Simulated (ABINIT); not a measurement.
## Run report: LaC$_{2}$, geometry relaxation (part 3 of 4)

LaC$_{2}$ (I4/mmm, 3 atoms in the cell); Kohn-Sham DFT of a periodic cell, LDA, JTH PAW LDA v2.0, no spin polarisation (ABINIT 10.8.3); cutoff 544.23 eV, 8×8×8 k-mesh, fermi-dirac of 0.05 eV. The structure derives from an entry of the Crystallography Open Database.

Geometry of the input (Å; fractional positions):
```
-1.9670  1.9670  3.2860
1.9670  -1.9670  3.2860
1.9670  1.9670  -3.2860
La 0.0000  0.0000  0.0000
C  0.5970  0.5970  -0.0000
C  0.4030  0.4030  0.0000
```

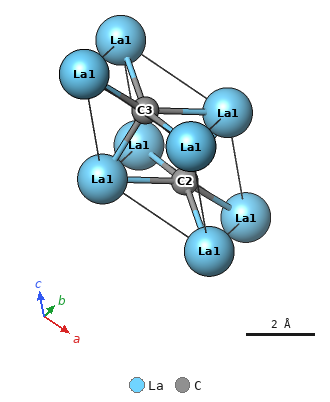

**Figure 1.** The geometry at step 4 of the log (ball-and-stick view of the reduced cell, seen slightly off an axis; atoms are numbered from 1 in the order of the input).

### What the program printed, continued
```
 Cartesian coordinates (xcart) [bohr]
 -1.63892334180546E-18 -1.17607381229841E-18 -4.78283820531928E-20
 -5.05173258392075E-16  3.78881196429464E-16  7.35420181382255E+00
 -2.32319801059050E-16  1.38738097017957E-16  4.92524813621096E+00
 Reduced coordinates (xred)
 -1.64889687561864E-19 -2.28249926908933E-19 -3.85349626768120E-19
  5.98903195480876E-01  5.98903195480876E-01 -1.72883297129161E-17
  4.01096804519124E-01  4.01096804519124E-01 -1.28105545939850E-17
 Cartesian forces (fcart) [Ha/bohr]; max,rms= 3.35810E-04 1.58302E-04 (free atoms)
 -1.97890976857951E-20 -1.97890976857951E-20 -0.00000000000000E+00
 -6.36353357493252E-20 -9.42522712504993E-21  3.35810009998141E-04
  8.34244334351202E-20  2.92143248108450E-20 -3.35810009998141E-04
 Gradient of E wrt nuclear positions in reduced coordinates (gred)
  3.60534470701745E-36  5.18278004791298E-36  1.44560289664734E-19
 -2.06178110524621E-03 -2.06178110524621E-03  2.06178110524621E-03
  2.06178110524621E-03  2.06178110524621E-03 -2.06178110524621E-03
 Scale of Primitive Cell (acell) [bohr]
  8.02359513981112E+00  8.02359513981112E+00  8.02359513981112E+00
 Real space primitive translations (rprimd) [bohr]
 -3.65252352482200E+00  3.65252352482200E+00  6.13972497501675E+00
  3.65252352482200E+00 -3.65252352482200E+00  6.13972497501675E+00
  3.65252352482200E+00  3.65252352482200E+00 -6.13972497501675E+00
 Unitary Cell Volume (ucvol) [Bohr^3]=  3.27638517766618E+02
 Angles (23,13,12)= [degrees]
  1.25841457753775E+02  1.25841457753775E+02  8.01488713279145E+01
 Lengths [Bohr]
  8.02359513981112E+00  8.02359513981112E+00  8.02359513981112E+00
 Stress tensor in cartesian coordinates (strten) [Ha/bohr^3]
  3.29086447196925E-07  0.00000000000000E+00  0.00000000000000E+00
  0.00000000000000E+00  3.29086447195190E-07  0.00000000000000E+00
  0.00000000000000E+00  0.00000000000000E+00 -5.08667287760570E-06
 Total energy (etotal) [Ha]= -4.37215664865532E+01

 Difference of energy with previous step (new-old):
           Absolute (Ha)=-5.16701E-06
           Relative     =-1.18180E-07

--- Iteration: ( 7/50) Internal Cycle: (1/1)
--------------------------------------------------------------------------------

---SELF-CONSISTENT-FIELD CONVERGENCE--------------------------------------------

--- !BeginCycle
iteration_state: {dtset: 1, itime: 7, icycle: 1, }
solver: {iscf: 17, nstep: 80, nline: 4, wfoptalg: 10, }
tolerances: {tolvrs: 1.00E-10, }
...

     iter   Etot(hartree)      deltaE(h)  residm     nres2
 ETOT  1  -43.721567040521    -4.372E+01 7.029E-06 1.308E-04
 ETOT  2  -43.721566724338     3.162E-07 2.705E-06 1.340E-05
 ETOT  3  -43.721566687916     3.642E-08 2.129E-06 1.449E-06
 ETOT  4  -43.721566682313     5.603E-09 3.036E-06 1.000E-07
 ETOT  5  -43.721566680862     1.452E-09 2.339E-06 6.647E-09
 ETOT  6  -43.721566680412     4.495E-10 3.447E-06 5.767E-10
 ETOT  7  -43.721566680159     2.536E-10 2.521E-06 2.145E-11

 At SCF step    7       nres2   =  2.15E-11 < tolvrs=  1.00E-10 =>converged.

 Cartesian components of stress tensor (hartree/bohr^3)
  sigma(1 1)= -3.77930204E-08  sigma(3 2)=  0.00000000E+00
  sigma(2 2)= -3.77930204E-08  sigma(3 1)=  0.00000000E+00
  sigma(3 3)= -9.49959208E-07  sigma(2 1)=  0.00000000E+00

--- !ResultsGS
iteration_state: {dtset: 1, itime: 7, icycle: 1, }
comment   : Summary of ground state results
lattice_vectors:
- [ -3.6522988,   3.6522988,   6.1409617, ]
- [  3.6522988,  -3.6522988,   6.1409617, ]
- [  3.6522988,   3.6522988,  -6.1409617, ]
lattice_lengths: [   8.02434,    8.02434,    8.02434, ]
lattice_angles: [125.850, 125.850,  80.134, ] # degrees, (23, 13, 12)
lattice_volume:   3.2766419E+02
convergence: {deltae:  2.536E-10, res2:  2.145E-11, residm:  2.521E-06, diffor: null, }
etotal    :  -4.37215667E+01
entropy   :   0.00000000E+00
fermie    :   1.73619788E-01
cartesian_stress_tensor: # hartree/bohr^3
- [ -3.77930204E-08,   0.00000000E+00,   0.00000000E+00, ]
- [  0.00000000E+00,  -3.77930204E-08,   0.00000000E+00, ]
- [  0.00000000E+00,   0.00000000E+00,  -9.49959208E-07, ]
pressure_GPa:   1.0058E-02
xred      :
- [ -1.6958E-19,  -2.3335E-19,  -3.9400E-19, La]
- [  5.9890E-01,   5.9890E-01,  -1.7271E-17,  C]
- [  4.0110E-01,   4.0110E-01,  -1.2823E-17,  C]
cartesian_forces: # hartree/bohr
- [  9.46508786E-21,   4.30069757E-22,  -0.00000000E+00, ]
- [ -2.47921488E-21,   1.55908213E-20,   9.44885134E-05, ]
- [ -6.98587298E-21,  -1.60208911E-20,  -9.44885134E-05, ]
force_length_stats: {min:   9.47485347E-21, max:   9.44885134E-05, mean:   6.29923423E-05, }
...

 Integrated electronic density in atomic spheres:
 ------------------------------------------------
 Atom  Sphere_radius  Integrated_density
    1        2.51647          7.93453013
    2        1.50737          2.57020753
    3        1.50737          2.57020753

---OUTPUT-----------------------------------------------------------------------

 Cartesian coordinates (xcart) [bohr]
 -1.67190585599519E-18 -1.20608282046576E-18 -5.49012162699588E-20
 -1.66751789585121E-16  4.05948900848846E-17  7.35566156618914E+00
 -1.45901791023073E-16  5.22381527188113E-17  4.92626182232894E+00
 Reduced coordinates (xred)
 -1.69582917693830E-19 -2.33354128577922E-19 -3.93996880381891E-19
  5.98901436974088E-01  5.98901436974088E-01 -1.72708896488319E-17
  4.01098563025912E-01  4.01098563025912E-01 -1.28225595878566E-17
 Cartesian forces (fcart) [Ha/bohr]; max,rms= 9.44885E-05 4.45423E-05 (free atoms)
  9.46508786121465E-21  4.30069757168778E-22 -0.00000000000000E+00
 -2.47921487991625E-21  1.55908213281755E-20  9.44885134421183E-05
 -6.98587298129840E-21 -1.60208910853443E-20 -9.44885134421183E-05
 Gradient of E wrt nuclear positions in reduced coordinates (gred)
  3.29985858896395E-20 -3.29985858896395E-20 -3.61400724161835E-20
 -5.80250341595529E-04 -5.80250341595529E-04  5.80250341595529E-04
  5.80250341595529E-04  5.80250341595529E-04 -5.80250341595529E-04
 Scale of Primitive Cell (acell) [bohr]
  8.02433696685253E+00  8.02433696685253E+00  8.02433696685253E+00
 Real space primitive translations (rprimd) [bohr]
 -3.65229881220302E+00  3.65229881220302E+00  6.14096169425904E+00
  3.65229881220302E+00 -3.65229881220302E+00  6.14096169425904E+00
  3.65229881220302E+00  3.65229881220302E+00 -6.14096169425904E+00
 Unitary Cell Volume (ucvol) [Bohr^3]=  3.27664192491922E+02
 Angles (23,13,12)= [degrees]
  1.25850477886976E+02  1.25850477886976E+02  8.01340288189627E+01
 Lengths [Bohr]
  8.02433696685254E+00  8.02433696685253E+00  8.02433696685253E+00
 Stress tensor in cartesian coordinates (strten) [Ha/bohr^3]
 -3.77930204249755E-08  0.00000000000000E+00  0.00000000000000E+00
  0.00000000000000E+00 -3.77930204232407E-08  0.00000000000000E+00
  0.00000000000000E+00  0.00000000000000E+00 -9.49959207550283E-07
 Total energy (etotal) [Ha]= -4.37215666801585E+01

 Difference of energy with previous step (new-old):
           Absolute (Ha)=-1.93605E-07
           Relative     =-4.42814E-09

--- Iteration: ( 8/50) Internal Cycle: (1/1)
--------------------------------------------------------------------------------

---SELF-CONSISTENT-FIELD CONVERGENCE--------------------------------------------

--- !BeginCycle
iteration_state: {dtset: 1, itime: 8, icycle: 1, }
solver: {iscf: 17, nstep: 80, nline: 4, wfoptalg: 10, }
tolerances: {tolvrs: 1.00E-10, }
...

     iter   Etot(hartree)      deltaE(h)  residm     nres2
 ETOT  1  -43.721566739612    -4.372E+01 2.662E-06 6.739E-06
 ETOT  2  -43.721566708957     3.065E-08 2.859E-06 6.562E-07
 ETOT  3  -43.721566699334     9.623E-09 5.217E-06 4.166E-08
 ETOT  4  -43.721566693453     5.881E-09 2.989E-06 2.858E-09
 ETOT  5  -43.721566690226     3.227E-09 5.782E-06 2.600E-10
 ETOT  6  -43.721566689256     9.708E-10 3.085E-06 2.352E-11

 At SCF step    6       nres2   =  2.35E-11 < tolvrs=  1.00E-10 =>converged.

 Cartesian components of stress tensor (hartree/bohr^3)
  sigma(1 1)= -9.58065889E-09  sigma(3 2)=  0.00000000E+00
  sigma(2 2)= -9.58065888E-09  sigma(3 1)=  0.00000000E+00
  sigma(3 3)= -1.05475072E-08  sigma(2 1)=  0.00000000E+00

--- !ResultsGS
iteration_state: {dtset: 1, itime: 8, icycle: 1, }
comment   : Summary of ground state results
lattice_vectors:
- [ -3.6523025,   3.6523025,   6.1411280, ]
- [  3.6523025,  -3.6523025,   6.1411280, ]
- [  3.6523025,   3.6523025,  -6.1411280, ]
lattice_lengths: [   8.02447,    8.02447,    8.02447, ]
lattice_angles: [125.851, 125.851,  80.133, ] # degrees, (23, 13, 12)
lattice_volume:   3.2767372E+02
convergence: {deltae:  9.708E-10, res2:  2.352E-11, residm:  3.085E-06, diffor: null, }
etotal    :  -4.37215667E+01
entropy   :   0.00000000E+00
fermie    :   1.73610402E-01
cartesian_stress_tensor: # hartree/bohr^3
- [ -9.58065889E-09,   0.00000000E+00,   0.00000000E+00, ]
- [  0.00000000E+00,  -9.58065888E-09,   0.00000000E+00, ]
- [  0.00000000E+00,   0.00000000E+00,  -1.05475072E-08, ]
pressure_GPa:   2.9135E-04
xred      :
- [ -1.6837E-19,  -2.3004E-19,  -3.8966E-19, La]
- [  5.9890E-01,   5.9890E-01,  -1.7271E-17,  C]
- [  4.0110E-01,   4.0110E-01,  -1.2832E-17,  C]
cartesian_forces: # hartree/bohr
- [ -2.95783841E-22,  -1.54611684E-22,  -0.00000000E+00, ]
- [ -8.72570124E-22,  -1.15491444E-21,   4.03883562E-06, ]
- [  1.16835397E-21,   1.30952612E-21,  -4.03883562E-06, ]
force_length_stats: {min:   3.33755679E-22, max:   4.03883562E-06, mean:   2.69255708E-06, }
...

 Integrated electronic density in atomic spheres:
 ------------------------------------------------
 Atom  Sphere_radius  Integrated_density
    1        2.51647          7.93375122
    2        1.50737          2.57017024
    3        1.50737          2.57017024

---OUTPUT-----------------------------------------------------------------------

 Cartesian coordinates (xcart) [bohr]
 -1.64841937278466E-18 -1.19791934489736E-18 -5.36816819084517E-20
  1.93919180428827E-16 -3.20079868411376E-16  7.35590292522060E+00
  1.59523214128267E-16 -2.53258338558269E-16  4.92635301617083E+00
 Reduced coordinates (xred)
 -1.68365760186987E-19 -2.30039188556913E-19 -3.89663609666680E-19
  5.98904872225555E-01  5.98904872225555E-01 -1.72713910582458E-17
  4.01095127774445E-01  4.01095127774445E-01 -1.28323332395573E-17
 Cartesian forces (fcart) [Ha/bohr]; max,rms= 4.03884E-06 1.90393E-06 (free atoms)
 -2.95783841384936E-22 -1.54611683509219E-22 -0.00000000000000E+00
 -8.72570124154084E-22 -1.15491443990552E-21  4.03883562364151E-06
  1.16835396553902E-21  1.30952612341474E-21 -4.03883562364151E-06
 Gradient of E wrt nuclear positions in reduced coordinates (gred)
 -5.15603419015820E-22  5.15603419015820E-22  1.64498068202155E-21
 -2.48030064173872E-05 -2.48030064173872E-05  2.48030064173872E-05
  2.48030064173872E-05  2.48030064173872E-05 -2.48030064173872E-05
 Scale of Primitive Cell (acell) [bohr]
  8.02446753509076E+00  8.02446753509076E+00  8.02446753509075E+00
 Real space primitive translations (rprimd) [bohr]
 -3.65230245661995E+00  3.65230245661995E+00  6.14112797069571E+00
  3.65230245661995E+00 -3.65230245661995E+00  6.14112797069571E+00
  3.65230245661995E+00  3.65230245661995E+00 -6.14112797069571E+00
 Unitary Cell Volume (ucvol) [Bohr^3]=  3.27673718460283E+02
 Angles (23,13,12)= [degrees]
  1.25851372538837E+02  1.25851372538837E+02  8.01325567368412E+01
 Lengths [Bohr]
  8.02446753509076E+00  8.02446753509076E+00  8.02446753509075E+00
 Stress tensor in cartesian coordinates (strten) [Ha/bohr^3]
 -9.58065888602422E-09  0.00000000000000E+00  0.00000000000000E+00
  0.00000000000000E+00 -9.58065888428949E-09  0.00000000000000E+00
  0.00000000000000E+00  0.00000000000000E+00 -1.05475071593419E-08
 Total energy (etotal) [Ha]= -4.37215666892556E+01

 Difference of energy with previous step (new-old):
           Absolute (Ha)=-9.09709E-09
           Relative     =-2.08069E-10

 At Broyd/MD step   8, gradients are converged :
  max grad (force/stress) = 4.0388E-06 < tolmxf= 2.0000E-05 ha/bohr (free atoms)

================================================================================

 ----iterations are completed or convergence reached----

 Mean square residual over all n,k,spin=   51.934E-10; max=  30.853E-07
 reduced coordinates (array xred) for    3 atoms
      -0.000000000000     -0.000000000000     -0.000000000000
       0.598904872226      0.598904872226     -0.000000000000
       0.401095127774      0.401095127774     -0.000000000000
 rms dE/dt=  2.0252E-05; max dE/dt=  2.4803E-05; dE/dt below (all hartree)
    1       0.000000000000      0.000000000000      0.000000000000
    2      -0.000024803006     -0.000024803006      0.000024803006
    3       0.000024803006      0.000024803006     -0.000024803006

 cartesian coordinates (angstrom) at end:
    1     -0.00000000000000    -0.00000000000000    -0.00000000000000
    2      0.00000000000000    -0.00000000000000     3.89257619100069
    3      0.00000000000000    -0.00000000000000     2.60691374725230

 cartesian forces (hartree/bohr) at end:
    1     -0.00000000000000    -0.00000000000000    -0.00000000000000
    2     -0.00000000000000    -0.00000000000000     0.00000403883562
    3      0.00000000000000     0.00000000000000    -0.00000403883562
 frms,max,avg= 1.9039254E-06 4.0388356E-06   0.000E+00  0.000E+00  0.000E+00 h/b

 cartesian forces (eV/Angstrom) at end:
    1     -0.00000000000000    -0.00000000000000    -0.00000000000000
    2     -0.00000000000000    -0.00000000000000     0.00020768527811
    3      0.00000000000000     0.00000000000000    -0.00020768527811
 frms,max,avg= 9.7903779E-05 2.0768528E-04   0.000E+00  0.000E+00  0.000E+00 e/A
 length scales=  8.024467535091  8.024467535091  8.024467535091 bohr
              =  4.246365346320  4.246365346320  4.246365346320 angstroms
 Fermi (or HOMO) energy (hartree) =   0.17361   Average Vxc (hartree)=  -0.40639
 Eigenvalues (hartree) for nkpt=  59  k points:
 kpt#   1, nband= 17, wtk=  0.00195, kpt=  0.0000  0.0000  0.0000 (reduced coord)
  -1.01168   -0.40364   -0.40364   -0.39905   -0.36497   -0.00433    0.00095    0.05810
   0.05810    0.16997    0.16997    0.19342    0.25051    0.27607    0.27889    0.27889
   0.28147
      occupation numbers for kpt#   1
   2.00000    2.00000    2.00000    2.00000    2.00000    2.00000    2.00000    2.00000
   2.00000    1.75755    1.75755    0.00004    0.00000    0.00000    0.00000    0.00000
   0.00000
 prteigrs : prtvol=0 or 1, do not print more k-points.

--- !EnergyTerms
iteration_state     : {dtset: 1, itime: 8, icycle: 1, }
comment             : Components of total free energy in Hartree
kinetic             :  1.62787194767040E+01
hartree             :  5.22496405372490E+00
xc                  : -1.46471293997871E+01
Ewald energy        : -3.97380692870860E+01
psp_core            :  4.21337436348967E+00
local_psp           : -1.77823171058357E+01
PAW spherical_terms :  2.72915565203862E+00
internal            : -4.37213022467516E+01
'-kT*entropy'       : -2.65142754317261E-04
total_energy        : -4.37215673895059E+01
total_energy_eV     : -1.18972445751553E+03
...

--- !EnergyTermsDC
iteration_state     : {dtset: 1, itime: 8, icycle: 1, }
comment             : '"Double-counting" decomposition of free energy'
band_energy         : -4.90020957418771E+00
Ewald energy        : -3.97380692870860E+01
psp_core            :  4.21337436348967E+00
xc_dc               : -7.01746849802355E+00
PAW spherical_terms :  3.72107144930627E+00
internal            : -4.37213015465013E+01
'-kT*entropy'       : -2.65142754317261E-04
total_energy_dc     : -4.37215666892556E+01
total_energy_dc_eV  : -1.18972443846075E+03
...

--- !EnergyTermsWithPAWCore
iteration_state     : {dtset: 1, itime: 8, icycle: 1, }
comment             : 'Components of total free energy, including PAW core contributions'
Total energy        : -8.56271196651353E+03
Total energy DC     : -8.56271196581328E+03
Total energy (eV)   : -2.33003262633883E+05
Total energy DC (eV): -2.33003262614829E+05
...

 rms coord change=  1.2699E-03   atom, delta coord (reduced):
     1       -0.000000000000     -0.000000000000     -0.000000000000
     2        0.001904872226      0.001904872226      0.000000000000
     3       -0.001904872226     -0.001904872226     -0.000000000000

 Cartesian components of stress tensor (hartree/bohr^3)
  sigma(1 1)= -9.58065889E-09  sigma(3 2)=  0.00000000E+00
  sigma(2 2)= -9.58065888E-09  sigma(3 1)=  0.00000000E+00
  sigma(3 3)= -1.05475072E-08  sigma(2 1)=  0.00000000E+00

-Cartesian components of stress tensor (GPa)         [Pressure=  2.9135E-04 GPa]
- sigma(1 1)= -2.81872716E-04  sigma(3 2)=  0.00000000E+00
- sigma(2 2)= -2.81872716E-04  sigma(3 1)=  0.00000000E+00
- sigma(3 3)= -3.10318374E-04  sigma(2 1)=  0.00000000E+00

== END DATASET(S) ==============================================================
================================================================================

 -outvars: echo values of variables after computation  --------
            acell      8.0244675351E+00  8.0244675351E+00  8.0244675351E+00 Bohr
           etotal     -4.3721566689E+01
            fcart     -2.9578384138E-22 -1.5461168351E-22 -0.0000000000E+00
                      -8.7257012415E-22 -1.1549144399E-21  4.0388356236E-06
                       1.1683539655E-21  1.3095261234E-21 -4.0388356236E-06
            rprim     -4.5514577019E-01  4.5514577019E-01  7.6530036963E-01
                       4.5514577019E-01 -4.5514577019E-01  7.6530036963E-01
                       4.5514577019E-01  4.5514577019E-01 -7.6530036963E-01
           strten     -9.5806588860E-09 -9.5806588843E-09 -1.0547507159E-08
                       0.0000000000E+00  0.0000000000E+00  0.0000000000E+00
           xangst     -8.7230596550E-19 -6.3391161739E-19 -2.8407122690E-20
                       1.0261761097E-16 -1.6937897192E-16  3.8925761910E+00
                       8.4416049469E-17 -1.3401854115E-16  2.6069137473E+00
             xred     -1.6836576019E-19 -2.3003918856E-19 -3.8966360967E-19
                       5.9890487223E-01  5.9890487223E-01 -1.7271391058E-17
                       4.0109512777E-01  4.0109512777E-01 -1.2832333240E-17
 Calculation completed.
```

### Trajectory as extended XYZ (Å, eV, eV/Å), 8 frames, from step=0 to step=7
```
3
Lattice="-1.9670 1.9670 3.2860 1.9670 -1.9670 3.2860 1.9670 1.9670 -3.2860" Properties=species:S:1:pos:R:3:forces:R:3 step=0 energy=-1189.68656
La    0.0000    0.0000    0.0000    0.0000   0.0000   0.0000
C     0.0000    0.0000    3.9235    0.0000   0.0000   0.8149
C     0.0000    0.0000    2.6485    0.0000   0.0000  -0.8149
3
Lattice="-1.9585 1.9585 3.2796 1.9585 -1.9585 3.2796 1.9585 1.9585 -3.2796" Properties=species:S:1:pos:R:3:forces:R:3 step=1 energy=-1189.70464
La    0.0000    0.0000    0.0000    0.0000   0.0000   0.0000
C     0.0000    0.0000    3.9242    0.0000   0.0000  -0.1171
C     0.0000    0.0000    2.6350    0.0000   0.0000   0.1171
3
Lattice="-1.9403 1.9403 3.2507 1.9403 -1.9403 3.2507 1.9403 1.9403 -3.2507" Properties=species:S:1:pos:R:3:forces:R:3 step=2 energy=-1189.72287
La    0.0000    0.0000    0.0000    0.0000   0.0000   0.0000
C     0.0000    0.0000    3.8954    0.0000   0.0000  -0.2188
C     0.0000    0.0000    2.6061    0.0000   0.0000   0.2188
3
Lattice="-1.9351 1.9351 3.2440 1.9351 -1.9351 3.2440 1.9351 1.9351 -3.2440" Properties=species:S:1:pos:R:3:forces:R:3 step=3 energy=-1189.72414
La    0.0000    0.0000    0.0000    0.0000   0.0000   0.0000
C     0.0000    0.0000    3.8872    0.0000   0.0000  -0.0615
C     0.0000    0.0000    2.6009    0.0000   0.0000   0.0615
3
Lattice="-1.9343 1.9343 3.2453 1.9343 -1.9343 3.2453 1.9343 1.9343 -3.2453" Properties=species:S:1:pos:R:3:forces:R:3 step=4 energy=-1189.72429
La    0.0000    0.0000    0.0000    0.0000   0.0000   0.0000
C     0.0000    0.0000    3.8881    0.0000   0.0000  -0.0164
C     0.0000    0.0000    2.6025    0.0000   0.0000   0.0164
3
Lattice="-1.9328 1.9328 3.2490 1.9328 -1.9328 3.2490 1.9328 1.9328 -3.2490" Properties=species:S:1:pos:R:3:forces:R:3 step=5 energy=-1189.72443
La    0.0000    0.0000    0.0000    0.0000   0.0000   0.0000
C     0.0000    0.0000    3.8917    0.0000   0.0000   0.0173
C     0.0000    0.0000    2.6063    0.0000   0.0000  -0.0173
3
Lattice="-1.9327 1.9327 3.2497 1.9327 -1.9327 3.2497 1.9327 1.9327 -3.2497" Properties=species:S:1:pos:R:3:forces:R:3 step=6 energy=-1189.72444
La    0.0000    0.0000    0.0000    0.0000   0.0000   0.0000
C     0.0000    0.0000    3.8924    0.0000   0.0000   0.0049
C     0.0000    0.0000    2.6069    0.0000   0.0000  -0.0049
3
Lattice="-1.9327 1.9327 3.2497 1.9327 -1.9327 3.2497 1.9327 1.9327 -3.2497" Properties=species:S:1:pos:R:3:forces:R:3 step=7 energy=-1189.72444
La    0.0000    0.0000    0.0000    0.0000   0.0000   0.0000
C     0.0000    0.0000    3.8926    0.0000   0.0000   0.0002
C     0.0000    0.0000    2.6069    0.0000   0.0000  -0.0002
```

Cost: the LDA cell relaxation behind this (3 atoms in its input) took 6.8 min on one thread of Intel Xeon Platinum 8488C (Sapphire Rapids). Launch command: `abinit run.abi > log 2>&1`. The host was shared with other jobs, which can slow a run.
